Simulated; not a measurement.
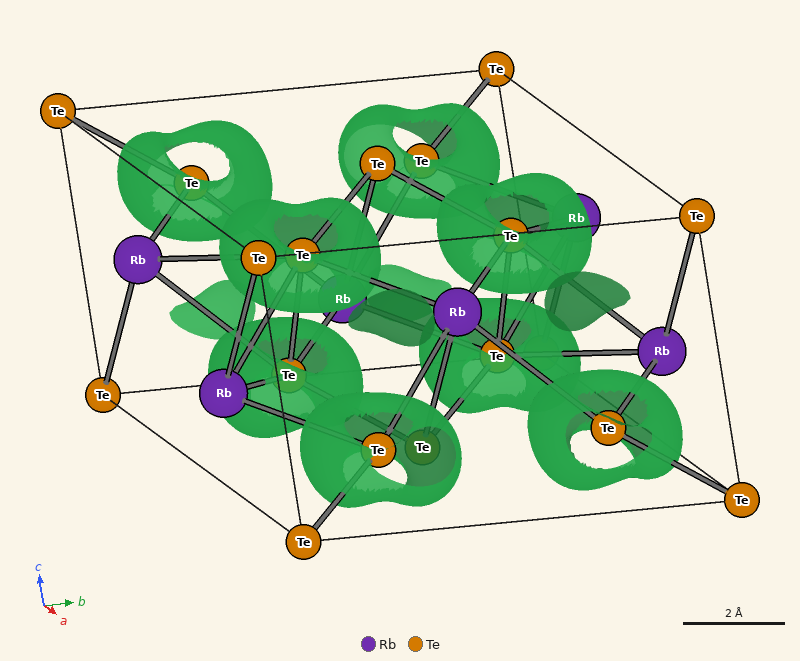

Figure. Rb2Te5. Where the hole sits when 0.5 electron is taken from the 7-atom cell of the calculation (uniform compensating background, atoms fixed); the change of density for each carrier, counted positive where the carrier is: green surfaces at +0.008, none at −0.008 1/Å³, in the conventional cell seen slightly off an axis (the regions close to the nuclei are left out). Cores are masked to 1.0 Å (Rb) and 0.9 Å (Te).

Space group C2/m. The cell comes from a database of computed structures, not from a measurement.

Method: DFT PBEsol, scalar-relativistic, plane waves, PAW.

In a PAW calculation such maps are meaningful between the atoms, not at the nuclei.

Question: On which atoms does the carrier sit?

Answer: Summed over atomic cells sized by the Bader volumes, the hole divides as Te about 90 % and Rb about 10 %; the most favoured element is Te, which fills 80 % of the volume.
- Over the whole cell, outside the cores, it is densest 1.0 Å from a tellurium nucleus.
- The counter-flow of charge adds up to under 0.1 e for each carrier.
- These are shares of the net change, screening included; the states that take the carrier can be more concentrated.
- This is very heavy doping, far beyond the dilute limit.

Run times: of two timed runs behind this (inputs of 7 atoms), the shorter needed 66 s of wall time and the longer 71 s, on 2 threads of Arm Neoverse N1. Launch command: `dft run input.yaml --threads 2 --pin off --max-ram 4096MiB --backend cpu --events-out ev --progress --plain --runs-dir out`. The hosts were shared with other jobs. The program was a development build.
